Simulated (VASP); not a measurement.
**Electronic-structure run, with input and output: CaB6 (part 2 of 2)**

The same run, continued: CaB6 (Pm-3m, 7 atoms in the cell); Kohn-Sham DFT of a periodic cell, LDA, VASP PAW LDA potentials, recommended, no spin polarisation (VASP 6.6.1); cutoff 520 eV, 10×10×10 k-mesh, methfessel-paxton of 0.1 eV. The structure derives from an entry of the Crystallography Open Database.

Geometry of the input (Å; fractional positions):
```
4.1300  0.0000  0.0000
0.0000  4.1300  0.0000
0.0000  0.0000  4.1300
Ca 0.5000  0.5000  0.5000
B  0.0000  0.0000  0.2985
B  0.0000  0.0000  0.7015
B  0.2985  0.0000  0.0000
B  0.7015  0.0000  0.0000
B  0.0000  0.2985  0.0000
B  0.0000  0.7015  0.0000
```

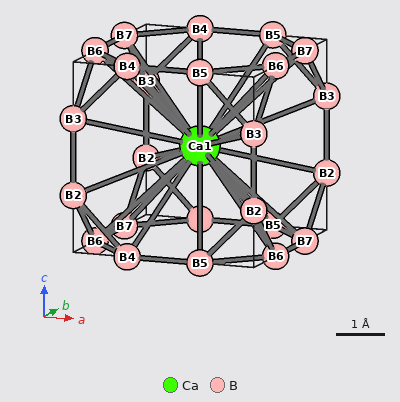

**Figure 1.** The input geometry (ball-and-stick view of the cell of the calculation, seen slightly off an axis; atoms are numbered from 1 in the order of the input). An atom can appear more than once, as a periodic image.

Parts of OUTCAR, continued:
```
 Routine SETGRP: Setting up the symmetry group for a
 simple cubic supercell.

 Subroutine GETGRP returns: Found 48 space group operations
 (whereof 48 operations were pure point group operations)
 out of a pool of 48 trial point group operations.

The dynamic configuration has the point symmetry O_h .

 Subroutine INISYM returns: Found 48 space group operations
 (whereof 48 operations are pure point group operations),
 and found     1 'primitive' translations

----------------------------------------------------------------------------------------

                                     Primitive cell

  volume of cell :      70.4470

  direct lattice vectors                    reciprocal lattice vectors
     4.130039016  0.000000000  0.000000000     0.242128463  0.000000000  0.000000000
     0.000000000  4.130039016  0.000000000     0.000000000  0.242128463  0.000000000
     0.000000000  0.000000000  4.130039016     0.000000000  0.000000000  0.242128463

  length of vectors
     4.130039016  4.130039016  4.130039016     0.242128463  0.242128463  0.242128463

  position of ions in fractional coordinates (direct lattice)
     0.500000000  0.500000000  0.500000000
     0.000000000  0.000000000  0.298467872
     0.000000000  0.000000000  0.701532128
     0.298467872  0.000000000  0.000000000
     0.701532128  0.000000000  0.000000000
     0.000000000  0.298467872  0.000000000
     0.000000000  0.701532128  0.000000000

  ion indices of the primitive-cell ions
   primitive index   ion index
                 1           1
                 2           2
                 3           3
                 4           4
                 5           5
                 6           6
                 7           7

----------------------------------------------------------------------------------------

 KPOINTS: k-points

Automatic generation of k-mesh.
 Grid dimensions read from file:
 generate k-points for:   10   10   10

 Generating k-lattice:

  Cartesian coordinates                     Fractional coordinates (reciprocal lattice)
     0.024212846  0.000000000  0.000000000     0.100000000  0.000000000  0.000000000
     0.000000000  0.024212846  0.000000000     0.000000000  0.100000000  0.000000000
     0.000000000  0.000000000  0.024212846     0.000000000  0.000000000  0.100000000

  Length of vectors
     0.024212846  0.024212846  0.024212846

  Shift w.r.t. Gamma in fractional coordinates (k-lattice)
     0.000000000  0.000000000  0.000000000

 Subroutine IBZKPT returns following result:
 ===========================================

 Found     56 irreducible k-points:

 Following reciprocal coordinates:
            Coordinates               Weight
  0.000000  0.000000  0.000000      1.000000
  0.100000  0.000000  0.000000      6.000000
  0.200000  0.000000  0.000000      6.000000
  0.300000  0.000000  0.000000      6.000000
  0.400000  0.000000  0.000000      6.000000
  0.500000  0.000000  0.000000      3.000000
  0.100000  0.100000  0.000000     12.000000
  0.200000  0.100000  0.000000     24.000000
  0.300000  0.100000  0.000000     24.000000
  0.400000  0.100000  0.000000     24.000000
  0.500000  0.100000  0.000000     12.000000
  0.200000  0.200000  0.000000     12.000000
  0.300000  0.200000  0.000000     24.000000
  0.400000  0.200000  0.000000     24.000000
  0.500000  0.200000  0.000000     12.000000
  0.300000  0.300000  0.000000     12.000000
  0.400000  0.300000  0.000000     24.000000
  0.500000  0.300000  0.000000     12.000000
  0.400000  0.400000  0.000000     12.000000
  0.500000  0.400000  0.000000     12.000000
  0.500000  0.500000  0.000000      3.000000
  0.100000  0.100000  0.100000      8.000000
  0.200000  0.100000  0.100000     24.000000
  0.300000  0.100000  0.100000     24.000000
 [... further k-points ...]
   k-points           NKPTS =     56   k-points in BZ     NKDIM =     56   number of bands    NBANDS=     18
   number of dos      NEDOS =    301   number of ions     NIONS =      7
   total plane-waves  NPLWV =  32768
   dimension x,y,z NGX =    32 NGY =   32 NGZ =   32
   dimension x,y,z NGXF=    64 NGYF=   64 NGZF=   64
   ions per type =               1   6
   NGX,Y,Z   is equivalent  to a cutoff of  12.88, 12.88, 12.88 a.u.
   NGXF,Y,Z  is equivalent  to a cutoff of  25.76, 25.76, 25.76 a.u.
 SYSTEM =  CaB6
   PREC   = accura    normal or accurate (medium, high low for compatibility)
   ISTART =      0    job   : 0-new  1-cont  2-samecut
   ICHARG =      2    charge: 1-file 2-atom 10-const
   ISPIN  =      1    spin polarized calculation?
   LNONCOLLINEAR =      F non collinear calculations
   LSORBIT =      F    spin-orbit coupling
   LASPH  =      T    aspherical Exc in radial PAW
   ENCUT  =  520.0 eV  38.22 Ry    6.18 a.u.   7.68  7.68  7.68*2*pi/ulx,y,z
   NELM   =     80;   NELMIN=  2; NELMDL= -5     # of ELM steps
   EDIFF  = 0.1E-06   stopping-criterion for ELM
   LREAL  =      F    real-space projection
   EDIFFG = 0.1E-05   stopping-criterion for IOM
   NSW    =      0    number of steps for IOM
   IBRION =     -1    ionic relax: 0-MD 1-quasi-New 2-CG
   NFREE  =      0    steps in history (QN), initial steepest desc. (CG)
   ISIF   =      2    stress and relaxation
   ISYM   =      2    0-nonsym 1-usesym 2-fastsym
   POTIM  = 0.5000    time-step for ionic-motion
   TEBEG  =    0.0;   TEEND  =   0.0 temperature during run
   PSTRESS=    0.0 pullay stress
   NELECT =      28.0000    total number of electrons
   NUPDOWN=      -1.0000    fix difference up-down
   EMIN   =  10.00;   EMAX   =-10.00  energy-range for DOS
   EFERMI =   0.00;   METHOD = LEGACY
   ISMEAR =     1;   SIGMA  =   0.10  broadening in eV -4-tet -1-fermi 0-gaus
   EFERMI_NEDOS =   21; number of points for ismear=-14 and -15
   IALGO  =     38    algorithm
   IMIX   =      4    mixing-type and parameters
     AMIX     =   0.40;   BMIX     =  1.00
     AMIX_MAG =   1.60;   BMIX_MAG =  1.00
  volume/ion in A,a.u.               =      10.06        67.91
  Fermi-wavevector in a.u.,A,eV,Ry     =   1.203668  2.274603 19.712345  1.448816
  Thomas-Fermi vector in A             =   2.339415
   LORBIT       =      0    0 simple, 1 ext, 2 COOP (PROOUT), +10 PAW based schemes
   GGA     = CA    functional components
   LHFCALC =     F    Hartree Fock is set to
   AEXX    =    0.0000 exact exchange contribution
   IVDW    =     0    specifies the selected vdW correction
   LEPSILON=     F    determine dielectric tensor
   LRPA    =     F    only Hartree local field effects (RPA)
 non-spin polarized calculation
 Methfessel and Paxton  Order N= 1 SIGMA  =   0.10
  energy-cutoff  :      520.00
  volume of cell :       70.45
 maximum number of plane-waves:      1924
 NGX is ok and might be reduce to    32
   NGX = 15   NGY = 15   NGZ = 15

 number of electron      28.0000005 magnetization

 Free energy of the ion-electron system (eV)
  ---------------------------------------------------
  ext. energy  EPLUGINS =         0.00000000
  ---------------------------------------------------
  free energy    TOTEN  =       -49.81512591 eV

  energy without entropy =      -49.81506374  energy(sigma->0) =      -49.81510519

 E-fermi :   4.6882     XC(G=0): -10.8656     alpha+bet :-13.8809

 val. band max:        4.6552313394   @ k =   0.4000   0.0000   0.0000
 cond. band min:       4.7165868311   @ k =   0.4000   0.0000   0.0000
 fundamental gap:      0.0613554917
 Fermi energy:         4.6881507409

 k-point     1 :       0.0000    0.0000    0.0000
  band No.  band energies     occupation
      1     -35.9076      2.00000
      2     -17.1947      2.00000
      3     -17.1947      2.00000
      4     -17.1947      2.00000
      5      -9.6674      2.00000
      6      -2.2349      2.00000
      7      -1.8455      2.00000
      8      -1.8455      2.00000
      9      -1.8455      2.00000
     10      -0.5115      2.00000
     11      -0.5115      2.00000
     12       4.3544      2.00003
     13       4.3544      2.00003
     14       4.3544      2.00003
     15       7.5108      0.00000
     16       7.5108      0.00000
     17       7.5108      0.00000
     18       7.9533      0.00000

 k-point     2 :       0.1000    0.0000    0.0000
  band No.  band energies     occupation
      1     -35.9074      2.00000
      2     -17.2011      2.00000
      3     -17.1940      2.00000
      4     -17.1940      2.00000
      5      -9.6340      2.00000
      6      -2.7529      2.00000
      7      -1.8132      2.00000
      8      -1.8132      2.00000
      9      -1.7025      2.00000
     10      -0.4767      2.00000
     11      -0.0268      2.00000
     12       4.0603      2.00000
     13       4.0603      2.00000
     14       4.3879      2.00018
     15       6.7199      0.00000
     16       7.8324      0.00000
     17       7.8324      0.00000
     18       8.0266      0.00000

 k-point     3 :       0.2000    0.0000    0.0000
  band No.  band energies     occupation
      1     -35.9067      2.00000
      2     -17.2178      2.00000
      3     -17.1921      2.00000
      4     -17.1921      2.00000
      5      -9.5426      2.00000
      6      -3.4945      2.00000
      7      -1.7235      2.00000
      8      -1.7235      2.00000
      9      -1.5955      2.00000
     10      -0.3804      2.00000
     11       0.9129      2.00000
     12       3.4578      2.00000
     13       3.4578      2.00000
     14       4.4803      2.01229
     15       5.8450     -0.00000
     16       8.2249      0.00000
     17       8.2305      0.00000
     18       8.2305      0.00000

 k-point     4 :       0.3000    0.0000    0.0000
  band No.  band energies     occupation
      1     -35.9059      2.00000
      2     -17.2383      2.00000
      3     -17.1898      2.00000
      4     -17.1898      2.00000
      5      -9.4206      2.00000
      6      -4.1271      2.00000
      7      -1.6005      2.00000
      8      -1.6005      2.00000
      9      -1.5032      2.00000
     10      -0.2499      2.00000
     11       1.8735      2.00000
     12       2.8686      2.00000
     13       2.8686      2.00000
     14       4.6049      1.99567
     15       5.1313     -0.00000
     16       8.1082      0.00000
     17       8.1082      0.00000
     18       8.4482      0.00000

 k-point     5 :       0.4000    0.0000    0.0000
  band No.  band energies     occupation
      1     -35.9052      2.00000
      2     -17.2548      2.00000
      3     -17.1879      2.00000
      4     -17.1879      2.00000
      5      -9.3128      2.00000
      6      -4.5514      2.00000
      7      -1.4881      2.00000
      8      -1.4881      2.00000
      9      -1.4329      2.00000
     10      -0.1324      2.00000
     11       2.4510      2.00000
     12       2.4510      2.00000
     13       2.6148      2.00000
     14       4.6552      1.52512
     15       4.7166      0.53960
     16       7.9244      0.00000
     17       7.9244      0.00000
     18       8.5063      0.00000

 [... the levels of 18 k-points are left out ...]

 k-point    24 :       0.3000    0.1000    0.1000
  band No.  band energies     occupation
      1     -35.9053      2.00000
      2     -17.2361      2.00000
      3     -17.1955      2.00000
      4     -17.1945      2.00000
      5      -9.3721      2.00000
      6      -4.0392      2.00000
      7      -2.3948      2.00000
      8      -2.0997      2.00000
      9      -0.5604      2.00000
     10       0.3846      2.00000
     11       1.9004      2.00000
     12       2.4410      2.00000
     13       2.5856      2.00000
     14       4.0138      2.00000
     15       5.7976     -0.00000
     16       8.0634      0.00000
     17       8.2182      0.00000
     18       8.6158      0.00000

 [... further k-points ...]

------------------------ aborting loop because EDIFF is reached ----------------------------------------

  FORCE on cell =-STRESS in cart. coord.  units (eV):
  Direction    XX          YY          ZZ          XY          YZ          ZX
  --------------------------------------------------------------------------------------
  -------------------------------------------------------------------------------------
  Total       -1.9957876     -1.9957876     -1.9957876      0.0000000      0.0000000      0.0000000
  in kB      -45.3902353    -45.3902353    -45.3902353      0.0000000      0.0000000      0.0000000
  external PRESSURE =     -45.3902353 kB  Pullay stress =       0.0000000 kB

 VOLUME and BASIS-vectors are now :
 -----------------------------------------------------------------------------
  energy-cutoff  :      520.00
  volume of cell :       70.45
      direct lattice vectors                 reciprocal lattice vectors
     4.130039016  0.000000000  0.000000000     0.242128463  0.000000000  0.000000000
     0.000000000  4.130039016  0.000000000     0.000000000  0.242128463  0.000000000
     0.000000000  0.000000000  4.130039016     0.000000000  0.000000000  0.242128463

 POSITION                                       TOTAL-FORCE (eV/Angst)
 -----------------------------------------------------------------------------------
      2.06502      2.06502      2.06502         0.000000     -0.000000      0.000000
      0.00000      0.00000      1.23268         0.000000     -0.000000     -0.173510
      0.00000      0.00000      2.89736         0.000000     -0.000000      0.173510
      1.23268      0.00000      0.00000        -0.173510     -0.000000      0.000000
      2.89736      0.00000      0.00000         0.173510     -0.000000      0.000000
      0.00000      1.23268      0.00000         0.000000     -0.173510      0.000000
      0.00000      2.89736      0.00000         0.000000      0.173510      0.000000
 -----------------------------------------------------------------------------------
    total drift:                                0.000000      0.000000     -0.000000

  FREE ENERGIE OF THE ION-ELECTRON SYSTEM (eV)
  ---------------------------------------------------
  free  energy   TOTEN  =       -49.8151259140 eV

  energy  without entropy=      -49.8150637362  energy(sigma->0) =      -49.81510519
```

CONTCAR:
```
CaB6
   1.00000000000000
     4.1300390162999996    0.0000000000000000    0.0000000000000000
     0.0000000000000000    4.1300390162999996    0.0000000000000000
     0.0000000000000000    0.0000000000000000    4.1300390162999996
  Ca              B
     1     6
Direct
     0.5000000000000000    0.5000000000000000    0.5000000000000000
     0.0000000000000000    0.0000000000000000    0.2984678719884712
     0.0000000000000000    0.0000000000000000    0.7015321280115288
     0.2984678719884712    0.0000000000000000    0.0000000000000000
     0.7015321280115288    0.0000000000000000    0.0000000000000000
     0.0000000000000000    0.2984678719884712    0.0000000000000000
     0.0000000000000000    0.7015321280115288    0.0000000000000000

  0.00000000E+00  0.00000000E+00  0.00000000E+00
  0.00000000E+00  0.00000000E+00  0.00000000E+00
  0.00000000E+00  0.00000000E+00  0.00000000E+00
  0.00000000E+00  0.00000000E+00  0.00000000E+00
  0.00000000E+00  0.00000000E+00  0.00000000E+00
  0.00000000E+00  0.00000000E+00  0.00000000E+00
  0.00000000E+00  0.00000000E+00  0.00000000E+00
```

Summary:

- outcome: converged
- space group (tolerance 0.01 Å): Pm-3m (221)
- electrons treated: 28
- free energy: −49.8151 eV
- gap on the k-point mesh: 0.06 eV
- gap on the band path: 0.00 eV
- pressure: −4.54 GPa
- largest force (length of the vector): 0.174 eV/Å
- hardware: 2 threads of Intel Xeon @ 2.90GHz (Ice Lake), 64 GiB of memory available, shared host
- wall time: 57 s (CPU time 1.9 min)
- peak memory: 0.22 GiB
